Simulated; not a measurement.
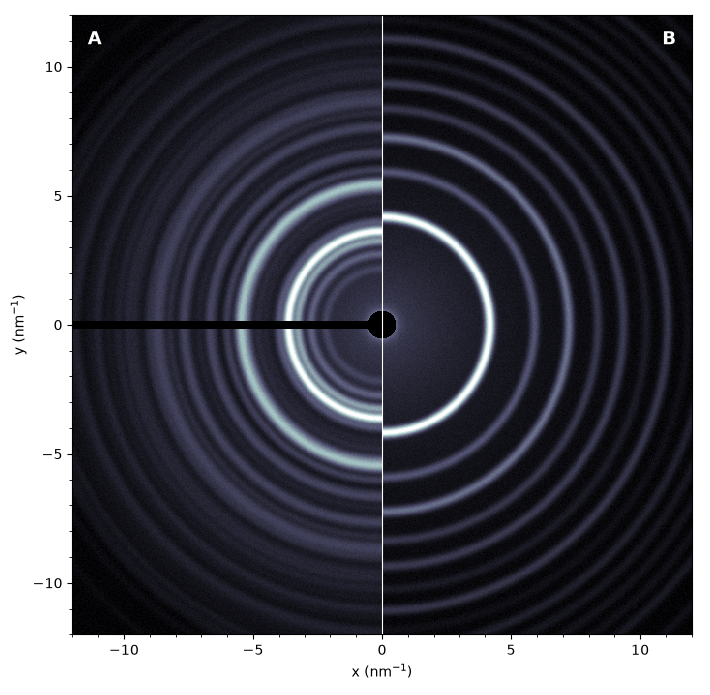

Simulated electron diffraction rings at 80 kV (λ = 0.0418 Å), scale in nm⁻¹ (radius = 1/d), for a fine-grained powder without texture. Kinematic intensities with B = 0.8 Å² for all atoms, without multiple scattering; brightness goes as intensity to the power 0.5, clipped at the top, with counting noise. Reflections closer than the ring width show as one ring. The left and right halves show two different samples, each scaled to its strongest ring.

Structure 1:
```
Ge
1.0
     3.38157    0.00000    0.00000
     0.00000    3.38157    0.00000
     0.00000    0.00000    3.38157
Ge
2
Cartesian
  0.0000 0.0000 0.0000
  1.6908 1.6908 1.6908
```

Structure 2:
```cif
data_structure
_symmetry_space_group_name_H-M 'P4_32_12'
_symmetry_Int_Tables_number 96
_cell_length_a 5.9999
_cell_length_b 5.9999
_cell_length_c 7.1525
_cell_angle_alpha 90.000
_cell_angle_beta 90.000
_cell_angle_gamma 90.000
_cell_volume 257.48
loop_
_atom_site_label
_atom_site_type_symbol
_atom_site_symmetry_multiplicity
_atom_site_Wyckoff_symbol
_atom_site_fract_x
_atom_site_fract_y
_atom_site_fract_z
_atom_site_occupancy
Ge1 Ge 4 a 0.08825 0.08825 0.00000 1
Ge2 Ge 8 b 0.17116 0.37141 0.25503 1
```

Origins: 1, the input geometry of an electronic-structure calculation (not necessarily at equilibrium); the starting structure was generated, so it need not be a known form of this composition; 2, coordinates from a relaxation with DFT, PBE, plane waves (420 eV) with PAW, scalar-relativistic.

Which structure gives which half?

Answer. Half A is structure 2 (Ge): 101 at 2.18 nm⁻¹ (d = 4.60 Å), 111 at 2.74 nm⁻¹ (d = 3.65 Å), 102 at 3.26 nm⁻¹ (d = 3.07 Å).
Half B is structure 1 (Ge): 110 at 4.18 nm⁻¹ (d = 2.39 Å), 200 at 5.91 nm⁻¹ (d = 1.691 Å), 211 at 7.24 nm⁻¹ (d = 1.381 Å), 220 at 8.36 nm⁻¹ (d = 1.196 Å).

Of two timed runs behind this, the shorter took 5.2 s of wall time and the longer 48 s, on 1 to 2 threads of Intel Xeon Platinum 8259CL (Skylake/Cascade Lake), where recorded. Of these: PBE relaxation, 48 s on 2 threads. Some hosts were shared, so the times are rough. The program was a development build.
